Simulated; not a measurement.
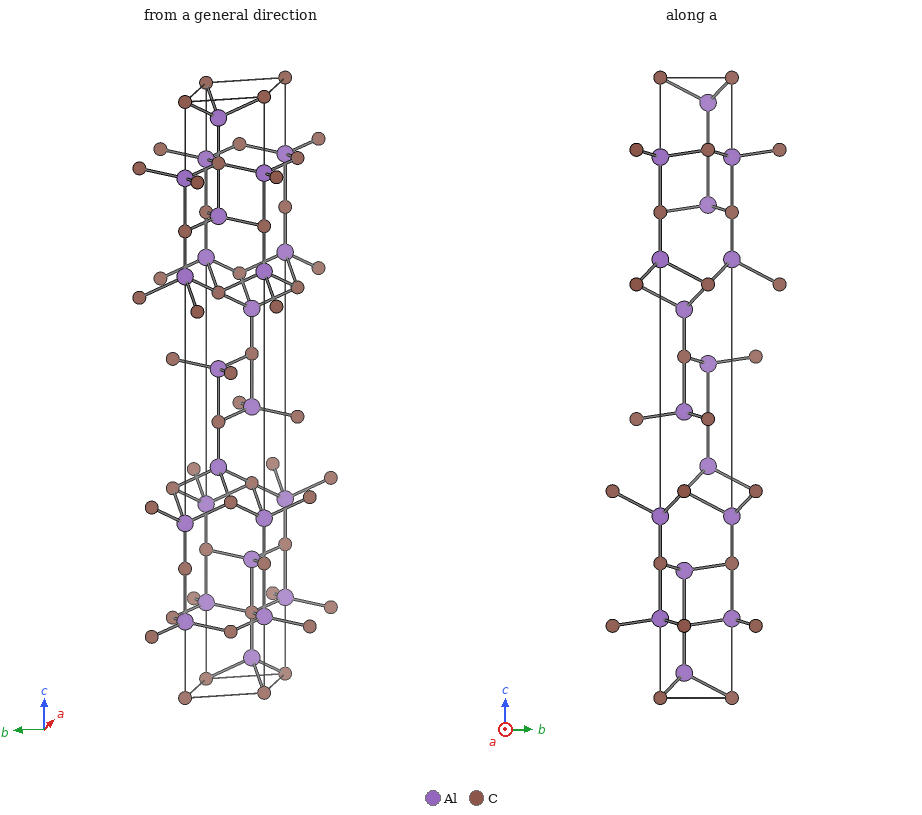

Ball-and-stick representation of a periodic structure, projected from a general direction and along the a axis. One conventional unit cell is framed, with atoms on its boundary repeated. Some atoms of the next cells are drawn as well.

The box has a = 3.33 Å, b = 3.33 Å, c = 24.98 Å, α = 90.00°, β = 90.00°, γ = 120.00°.

The composition is Al$_{4}$C$_{3}$.

### Identify the Bravais lattice.

Rhombohedral (trigonal R) lattice; the crystal system is trigonal.

### How many neighbours does Al have, and of what kind?

Each Al has four C in a distorted tetrahedral arrangement at about 1.9 to 2.2 Å.

### How far does the bonding extend?

The bonds build a three-dimensional framework.

The model was built from a structure as deposited in the Crystallography Open Database. Earlier steps of the study may have refined or changed the cell and positions. A calculation with the program used it as input.

The run behind this (7 atoms in its input) took 14 s on one thread of Arm Neoverse V2, with a peak memory of 0.46 GiB. The host was shared, so the time is rough. The program was a development build.
